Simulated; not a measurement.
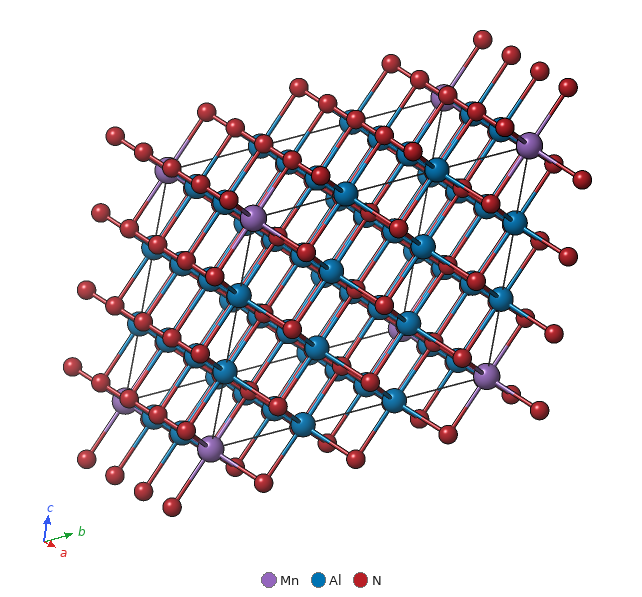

A ball-and-stick rendering, viewed slightly off an axis. One simulation cell is outlined, and atoms on its boundary appear in each equivalent place. A few atoms beyond the faces are included.

Size of the cell: a = 8.354 Å, b = 8.354 Å, c = 8.354 Å, α = 60.00°, β = 60.00°, γ = 60.00°.

Bond cut-offs: Al–N up to 2.48 Å, Mn–N up to 2.73 Å (cut-off distances).

The composition is MnAl$_{26}$N$_{27}$.

**Give the crystal system and centring.**

Face-centred cubic.

**Which atoms are bonded to Mn?**

Six N in an octahedral arrangement at about 2.0 Å. Some metal-metal contacts may not be counted.

**What are the neighbours of Al?**

Six N in an octahedral arrangement at about 2.0 Å. Some metal-metal contacts may not be counted.

**How do the bonded atoms link up through the crystal?**

The bonds build a three-dimensional framework.

It derives from an entry, possibly a prediction, of the Crystallography Open Database, repeated into a supercell with a point defect put in. The atoms were relaxed in a fixed cell with DFT, PBE, plane-wave PAW, scalar-relativistic.

At this level of theory the cell isn't at rest (compressed, at 34 GPa), so its distances can differ from those at equilibrium, the more so the softer the solid.

The run behind this (54 atoms in its input) took 2 min of wall time on one thread of Intel Xeon 6975P-C (Granite Rapids). Launch command: `dft run input.yaml --threads 1 --pin off --max-ram 3072MiB --backend cpu --events-out ev --progress --plain --runs-dir out`. The host was shared with other jobs. The program was a development build.
